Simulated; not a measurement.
**Geometry relaxation, with input and output: GaAs (part 2 of 2)**

GaAs (I-4m2, 4 atoms in the cell); DFT PBEsol, scalar-relativistic, plane waves, PAW, no spin polarisation; cutoff 420 eV, 10×10×6 k-mesh, Gaussian smearing of 0.01 eV. The structure derives from a Materials Project entry. It belongs to a series of runs on one base structure; here: biaxial strain in the a-b plane, c and atoms relaxed: +4.0 %.

```
basis re-selected at this cell: Δ(F+E_penalty+E_count) = +2.140e-4 eV, ΔP = -0.000 GPa vs the last step (what re-selecting the basis moved, of the pressure what is left beyond the Pulay correction that the steps carried, after the strain that the cell walked since its last selection, with what the two solves' SCF thresholds leave and, on support functions, any second-order correction that the steps lacked; it is no measure of the basis error at this ecutwfc). This SCF's stress stands 7.89e-4 GPa from its target on what of the cell is left free (relax.cell.stress_tol is 1.50e-2 GPa) and its largest allowed force component is 2.97e-17 eV/Å (relax.f_tol is 8.00e-3 eV/Å): within both
SCF converged after 7 iterations
Free energy (F): -17113.627348 eV
Harris-Foulkes:  -17113.627348 eV  (|F-HF|=1.46e-11)
Internal energy: -17113.627348 eV  (E = F + TS)
E sigma→0 (E₀):  -17113.627348 eV
Fermi energy:    7.640459 eV
--- Per-component energies (eV) ---
  E_band       = -660.074977
  E_kinetic    = 436.397075
  E_local      = -7954.182653  (includes V_loc(G=0)·N_el)
  E_nonlocal   = -484.657669
  E_hartree    = 3988.514346
  E_xc         = -293.206864
  E_vxc        = -273.166288  (∫ρ·V_xc dr)
  E_paw        = -7485.617459  (= ΣΔE_a)
  E_vpaw       = -361.493976  (= ΣTr[D̂ρ^β])
  E_aug_tail   = -0.000191  (compensation charges beyond the density's cutoff)
  E_ewald      = -5324.532746
  E_core_change = 3.658813  (= ΣΔE_core)
  E_smearing   = -0.000000  (= −TS)
  E_closure    = -0.000000  (closes the sum)
  Σ components = -17113.627348   (vs F -17113.627348, Δ=0.00e0)
--- Forces (eV/Å), atoms counted from 1 ---
  atom   1  Ga     0.00000000    -0.00000000     0.00000000
  atom   2  Ga     0.00000000    -0.00000000     0.00000000
  atom   3  As    -0.00000000     0.00000000    -0.00000000
  atom   4  As    -0.00000000     0.00000000    -0.00000000
  max |Σ_I F_I| component: 1.03e-16 eV/Å
--- Stress (GPa, compression-positive) ---
       -3.879968      -0.000000      -0.000000
       -0.000000      -3.879968      -0.000000
       -0.000000      -0.000000       0.000789
  P = ⅓ Tr σ = -2.5864 GPa (-25.864 kbar)
--- Band table (eV; the first three rows and the last of 84) ---
  k-point 0: bands = ["-27.6538", "-27.6530", "-27.6475", "-27.6475", "-27.6457", "-27.6457", "-27.6442", "-27.6432", "-27.6384", "-27.6378", "-7.3364", "-7.2454", "-7.2454", "-7.2280", "-7.2052", "-7.2007", "-7.2007", "-7.1793", "-7.1653", "-7.1507", "-4.9637", "-2.4771", "1.1369", "4.6253", "4.6253", "7.3464", "7.3464", "7.5603", "7.7206", "8.6263", "8.6467", "11.0635", "11.2640", "11.2640"]
  k-point 1: bands = ["-27.6538", "-27.6531", "-27.6473", "-27.6473", "-27.6458", "-27.6458", "-27.6442", "-27.6433", "-27.6384", "-27.6378", "-7.3305", "-7.2426", "-7.2426", "-7.2372", "-7.2039", "-7.2039", "-7.2032", "-7.1808", "-7.1644", "-7.1517", "-4.8520", "-2.7704", "1.5299", "4.7447", "4.7447", "6.2196", "7.0214", "7.0214", "8.4402", "9.0221", "9.1722", "10.6645", "11.6900", "11.6900"]
  k-point 2: bands = ["-27.6536", "-27.6532", "-27.6470", "-27.6470", "-27.6461", "-27.6461", "-27.6440", "-27.6435", "-27.6382", "-27.6379", "-7.3137", "-7.2605", "-7.2347", "-7.2347", "-7.2124", "-7.2124", "-7.1981", "-7.1851", "-7.1617", "-7.1543", "-4.5271", "-3.3878", "2.4493", "4.8648", "5.0950", "5.0950", "6.3402", "6.3402", "8.5748", "9.5714", "9.9757", "10.5032", "12.6755", "12.6755"]
  k-point 83: bands = ["-27.6521", "-27.6521", "-27.6471", "-27.6471", "-27.6467", "-27.6467", "-27.6441", "-27.6441", "-27.6376", "-27.6376", "-7.3236", "-7.3236", "-7.2130", "-7.2130", "-7.1995", "-7.1995", "-7.1776", "-7.1776", "-7.1706", "-7.1706", "-2.6594", "-2.6594", "0.9272", "0.9272", "4.1184", "4.1184", "4.2926", "4.2926", "12.3648", "12.3648", "12.5491", "12.5491", "13.3462", "13.3462"]
--- Relaxed structure (3 steps of the walk, 3 accepted, 1 SCFs on fresh bases) ---
  F+E_penalty+E_count = -17113.62734824 eV   max|allowed force component| = 2.971e-17 eV/Å   (the final SCF, on the basis selected at the relaxed cell)
  cell:  # Å, volume = 94.3713 Å³
    - [2.9421354669, 2.9421354669, 2.9741274186163266e-33]
    - [-2.9421354669, 2.9421354669, 1.982751612410884e-33]
    - [9.30368064275258e-34, 4.651840321376289e-33, 5.451108508467645]
  atoms:
    - { symbol: Ga, position: [-1.8078286667761614e-34, 1.7976004989301861e-34, -3.542131897516704e-36] }
    - { symbol: Ga, position: [0.5, 0.5, 0.5] }
    - { symbol: As, position: [0.5, -4.743330523401491e-34, 0.75] }
    - { symbol: As, position: [-2.3716652617007454e-34, 0.5, 0.25] }
```

**Trajectory as extended XYZ (Å, eV, eV/Å), 4 frames, from step=1 to step=4**
```
4
Lattice="2.9421 2.9421 0.0000 -2.9421 2.9421 0.0000 0.0000 0.0000 5.5222" Properties=species:S:1:pos:R:3:forces:R:3 step=1 energy=-17113.62319 pressure_GPa=-3.27
Ga    0.0000    0.0000    0.0000    0.0000   0.0000   0.0000
Ga    0.0000    2.9421    2.7611    0.0000   0.0000   0.0000
As    1.4711    1.4711    4.1416    0.0000   0.0000   0.0000
As   -1.4711    1.4711    1.3805    0.0000   0.0000   0.0000
4
Lattice="2.9421 2.9421 0.0000 -2.9421 2.9421 0.0000 0.0000 0.0000 5.4573" Properties=species:S:1:pos:R:3:forces:R:3 step=2 energy=-17113.62751 pressure_GPa=-2.65
Ga    0.0000    0.0000    0.0000    0.0000   0.0000   0.0000
Ga    0.0000    2.9421    2.7287    0.0000   0.0000   0.0000
As    1.4711    1.4711    4.0930    0.0000   0.0000   0.0000
As   -1.4711    1.4711    1.3643    0.0000   0.0000   0.0000
4
Lattice="2.9421 2.9421 0.0000 -2.9421 2.9421 0.0000 0.0000 0.0000 5.4511" Properties=species:S:1:pos:R:3:forces:R:3 step=3 energy=-17113.62756 pressure_GPa=-2.59
Ga    0.0000    0.0000    0.0000    0.0000   0.0000   0.0000
Ga    0.0000    2.9421    2.7256    0.0000   0.0000   0.0000
As    1.4711    1.4711    4.0883    0.0000   0.0000   0.0000
As   -1.4711    1.4711    1.3628    0.0000   0.0000   0.0000
4
Lattice="2.9421 2.9421 0.0000 -2.9421 2.9421 0.0000 0.0000 0.0000 5.4511" Properties=species:S:1:pos:R:3:forces:R:3 step=4 energy=-17113.62735 pressure_GPa=-2.59
Ga    0.0000    0.0000    0.0000    0.0000   0.0000   0.0000
Ga    0.0000    2.9421    2.7256    0.0000   0.0000   0.0000
As    1.4711    1.4711    4.0883    0.0000   0.0000   0.0000
As   -1.4711    1.4711    1.3628    0.0000   0.0000   0.0000
```

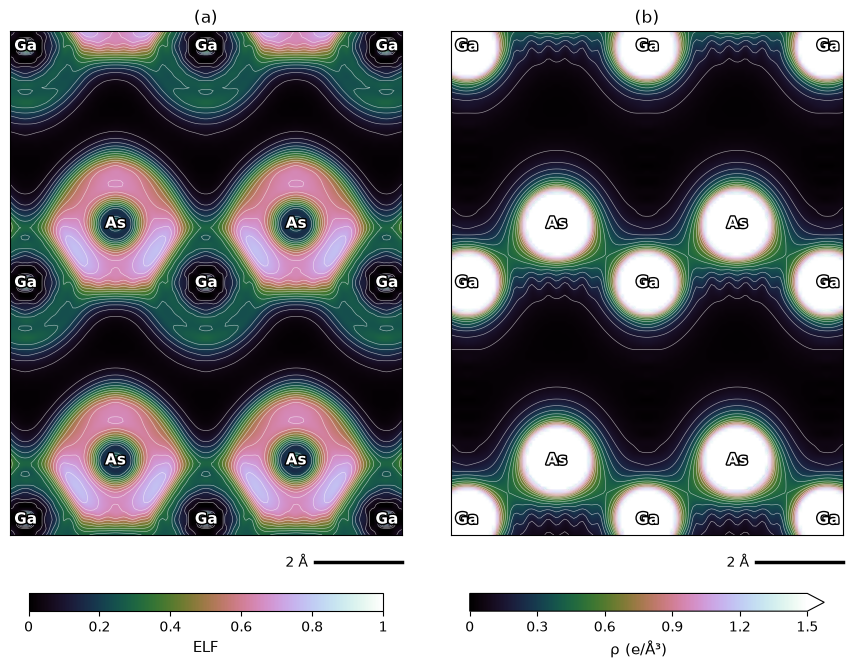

Fig. 1: (a) ELF; (b) valence electron density on the (100) plane of the conventional cell. The section cuts through Ga and As sites. Ga–As (2.49 Å): ρ is about 0.47 e/Å³ halfway; the ELF peaks at about 0.80 between the atoms (a covalent bond). Away from the nuclei the density in this plane falls to 0.009 e/Å³ at its lowest. The plotted fields are those of the smooth pseudo-waves, so they aren't physical inside the PAW spheres.

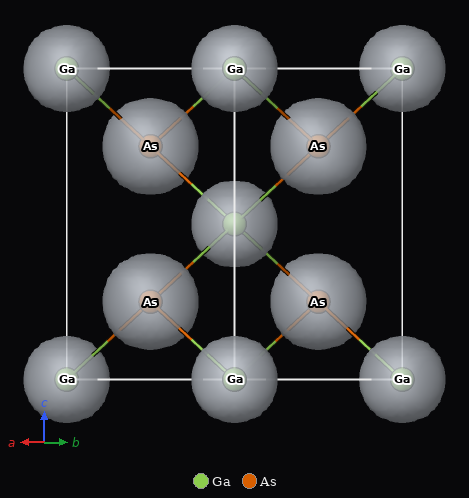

Fig. 2: Isosurface of the valence electron density at 0.8 e/Å³ (grey), seen along [110]. Sticks mark near contacts. The outline is the cell set on symmetry axes. At this value the density breaks into separate islands; it holds about 75 % of the electrons treated as valence (semicore included). It is pinched off along the Ga–As (2.49 Å) contacts. On the grid the lowest density along these lines, outside the cores, is 0.45 e/Å³ (Ga–As, 2.49 Å).

This output came from the following input.

**Input file**
```yaml
crystal:
  lattice:
    - [2.9421354669, 2.9421354669, 0.0]
    - [-2.9421354669, 2.9421354669, 0.0]
    - [0.0, 0.0, 5.5221619532]
  atoms:
    - { symbol: Ga, position: [0.0, 0.0, 0.0] }
    - { symbol: Ga, position: [0.5, 0.5, 0.5] }
    - { symbol: As, position: [0.5, 0.0, 0.75] }
    - { symbol: As, position: [0.0, 0.5, 0.25] }
basis:
  ecutwfc: 420
kpoints:
  mp_grid: { grid: [10, 10, 6] }
hamiltonian:
  xc: pbesol
scf:
  occupations: { method: gaussian, width: 0.01 }
output:
  forces: true
  stress: true
  eigenvalues: true
  write_density: true
  write_potential: true
  elf: true
  volumetric_format: npy
relax:
  adjacent_minimum: "off"
  f_tol: 0.008
  max_steps: 40
  cell: { stress_tol: 0.015, fix: [a, b, gamma] }
```

Launched with:
```bash
dft run input.yaml --threads 1 --pin off --max-ram 2560MiB --backend cpu --events-out ev --progress --plain --runs-dir out
```

**Key numbers**

```json
{"quantity": "outcome", "value": "converged"}
{"quantity": "space group (tolerance 0.01 Å)", "value": "I-4m2 (119)"}
{"quantity": "electrons treated", "value": "56"}
{"quantity": "free energy", "value": "−17113.6273 eV"}
{"quantity": "Fermi energy", "value": "7.640 eV"}
{"quantity": "gap on the k-point mesh", "value": "0.16 eV"}
{"quantity": "pressure", "value": "−2.59 GPa"}
{"quantity": "final volume", "value": "94.37 Å³"}
{"quantity": "largest force (length of the vector) at the end", "value": "under 0.001 eV/Å"}
{"quantity": "final cell", "value": "a = 4.161 Å, b = 4.161 Å, c = 5.451 Å, α = 90.00°, β = 90.00°, γ = 90.00°"}
{"quantity": "hardware", "value": "1 thread of Arm Neoverse V1, 24 GiB of memory available, shared host"}
{"quantity": "wall time", "value": "2.3 min"}
{"quantity": "peak memory", "value": "0.48 GiB"}
```
